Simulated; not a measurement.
The compound is CaZn (space group P-6m2, No. 187), taken as the input geometry of an electronic-structure calculation (not necessarily at equilibrium).

```xyz
2
Lattice="3.9182 0.0000 0.0000 -1.9591 3.3932 0.0000 0.0000 0.0000 4.3306" Properties=species:S:1:pos:R:3 pbc="T T T"
Ca    0.0000    0.0000    0.0000
Zn    1.9591    1.1311    2.1653
```

Bonds are taken as Ca–Zn below 3.5 Å. The graph is simplified in the usual way: terminal and isolated atoms are pruned, two-connected atoms become edges.

What net does this leave?

The result is a uninodal 6-connected, three-periodic net: Ca and Zn are 6-connected nodes. It is the acs net, known from WC. It is a single net, without interpenetration.

```json
{"node": "Ca and Zn", "links": "6", "point symbol": "4⁹·6⁶", "coordination sequence": "6 20 42 74 114 164 222 290 366 452"}
```

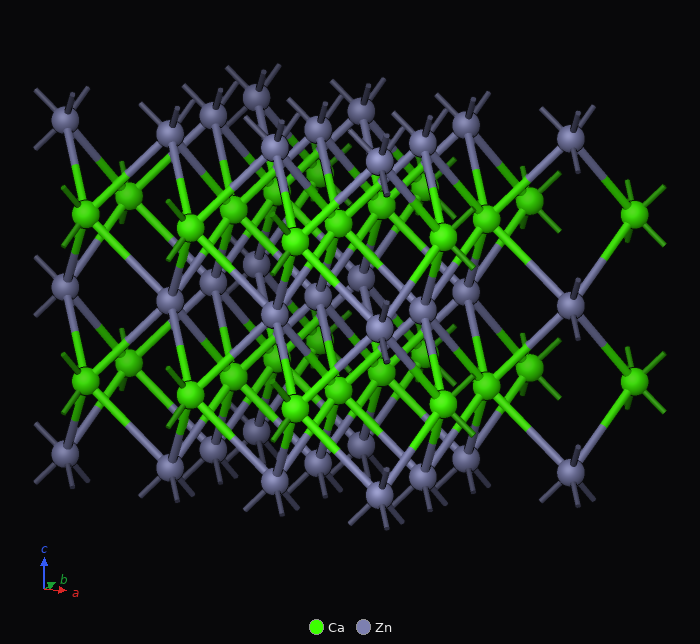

Nodes are coloured by element. Short stubs are edges that leave the cut-out.

Run time: the PBEsol single point behind this (2 atoms in its input) needed 13 s on one thread (processor not recorded). The program was a development build.
